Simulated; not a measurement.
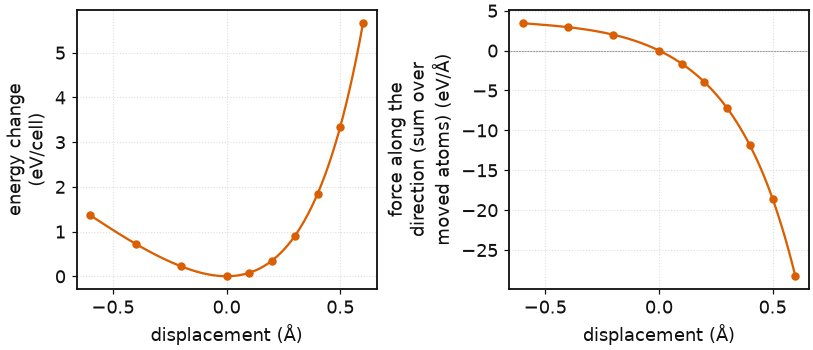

Figure. Energy change and force along the direction (sum over moved atoms) against displacement for InGaN₂, space group P3m1 (No. 156).

The energy rises on both sides of the starting structure, which is therefore the lowest of these points. The energy change is 1.36 eV/cell at displacement −0.6 Å and 5.66 eV/cell at 0.6 Å; the lowest computed point is at displacement 0.0 Å (0.00 eV/cell), in a single well. The force along the direction (sum over moved atoms) falls from 3.4 eV/Å at displacement −0.6 Å to −28.3 eV/Å at 0.6 Å, and changes sign near 0.0 Å. The harmonic force constant k (E = k x²/2 near the start) is 13.8 eV/Å².

Calculation: one atom of a crystal moved along a line, all else fixed, by plane-wave density functional theory with PAW datasets, free energies less that of the undisturbed cell; scalar-relativistic. Level: PBEsol, no spin polarisation.

- wave cutoff: 420 eV
- k mesh: 12×12×6
- occupations: Gaussian
- smearing width: 0.03 eV
- k shift: (0, 0, 0) (mesh steps)
- start: relaxed
- moved atom: 4
- direction: (0, 0, 1) (Cartesian unit vector)

The given structure:
```
CELL_PARAMETERS angstrom
3.35356 0.00000 0.00000
-1.67678 2.90426 0.00000
0.00000 0.00000 5.49971
ATOMIC_POSITIONS crystal
In 0.00000 0.00000 0.99711
Ga 0.66667 0.33333 0.49592
N 0.66667 0.33333 0.14601
N 0.00000 0.00000 0.60256
```

Caveats: gap closes along the scan on a mesh chosen for the insulator; narrow smearing for a metal.

Timing: 10 of the runs behind this (PBEsol single point; inputs of 4 atoms) took 5.9 to 11 s of wall time each (median 8 s), on one thread of Intel Xeon 6975P-C (Granite Rapids). Launch command: `dft run input.yaml --threads 1 --pin off --max-ram 2560MiB --backend cpu --events-out ev --progress --plain --runs-dir out`. The hosts were shared, and the program was a development build.
